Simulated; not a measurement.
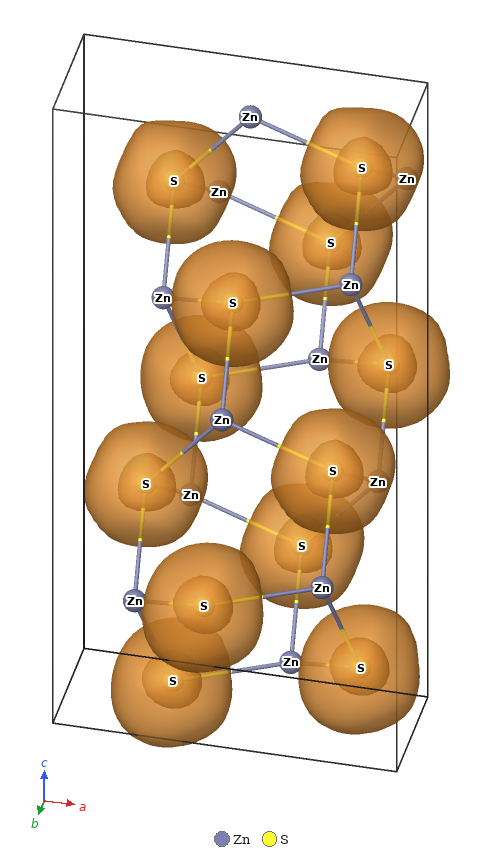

*ZnS. Isosurface of the ELF at 0.7 (orange), seen at an oblique angle. Core shells and regions of very low density are left out. Sticks mark near contacts.*

Space group Cm; not relaxed (largest force 0.7 eV/Å).

Theory: DFT r2SCAN, scalar-relativistic, plane waves, PAW.

```yaml
crystal:
  lattice:
    - [5.71650, 3.30042, 0.00000]
    - [-1.90550, 3.30042, 0.00000]
    - [-0.95294, -0.55018, 12.46800]
  atoms:
    - { symbol: Zn, position: [0.77565, 0.00000, 0.65375] }
    - { symbol: Zn, position: [0.27565, 0.50000, 0.65375] }
    - { symbol: Zn, position: [0.69230, 0.00000, 0.15375] }
    - { symbol: Zn, position: [0.19230, 0.50000, 0.15375] }
    - { symbol: Zn, position: [0.98399, 0.50000, 0.90375] }
    - { symbol: Zn, position: [0.48399, 0.00000, 0.90375] }
    - { symbol: Zn, position: [0.90064, 0.50000, 0.40375] }
    - { symbol: Zn, position: [0.40064, 0.00000, 0.40375] }
    - { symbol: S, position: [0.80774, 0.00000, 0.84625] }
    - { symbol: S, position: [0.30774, 0.50000, 0.84625] }
    - { symbol: S, position: [0.72439, 0.00000, 0.34625] }
    - { symbol: S, position: [0.22439, 0.50000, 0.34625] }
    - { symbol: S, position: [0.84938, 0.50000, 0.09625] }
    - { symbol: S, position: [0.34938, 0.00000, 0.09625] }
    - { symbol: S, position: [0.93273, 0.50000, 0.59625] }
    - { symbol: S, position: [0.43273, 0.00000, 0.59625] }
```

### What do the ELF domains correspond to?

The surface consists of eight regions wrapped around S (the valence shell of each), counted in one cell of 16 atoms. Any copies at cell faces, edges or corners count once. Along the contacts the grid gives the following. Zn–S (2.31 Å): the ELF peaks at about 0.90 in the valence shell of S, 0.8 Å from its nucleus, and is about 0.60 at the midpoint. Zn–S (2.40 Å): the ELF peaks at about 0.90 in the valence shell of S, 0.9 Å from its nucleus, and is about 0.55 at the midpoint.

### Does the calculation make it a metal, or give it a gap?

It is gapped, with a Kohn–Sham gap of 2.5 eV at the computed k-points, an upper bound to the gap of this method.

Timing: the r2SCAN single point behind this (8 atoms in its input) took 31 s on 2 threads of Intel Xeon Platinum 8259CL (Skylake/Cascade Lake), with a peak memory of 0.83 GiB. The command was `dft run input.yaml --threads 2 --pin off --max-ram 5120MiB --backend cpu --events-out ev --progress --plain --runs-dir out`. The host was shared, and the program was a development build.
